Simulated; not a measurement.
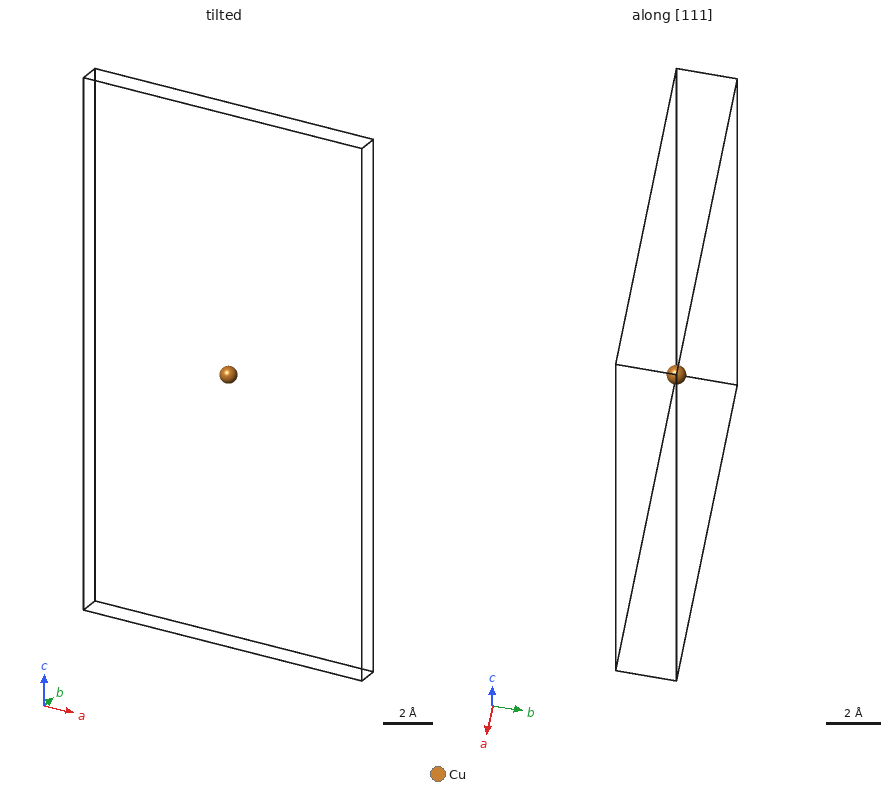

View slightly off an axis and along [111], drawn as a ball-and-stick model. The simulation cell is outlined; an atom on or near a face, edge or corner is repeated at each equivalent position. Cell: a = 12.002 Å, b = 2.339 Å, c = 22.260 Å, α = 90.00°, β = 102.37°, γ = 90.00°.

Description:

The element is copper. The cell holds one atom. Cu is linked to two Cu in a linear arrangement at about 2.3 Å. The bonds build Cu chains along [010].

Starting structure: a structure listed in the Materials Project. The cell was then strained or its atoms displaced on purpose. A calculation with the program used it as input.

Time and hardware: the PBEsol+D3(BJ) single point behind this took 40 s (wall time) on one thread of Intel Xeon 6975P-C (Granite Rapids), with a peak memory of 1.6 GiB. The host was shared, and the program was a development build.
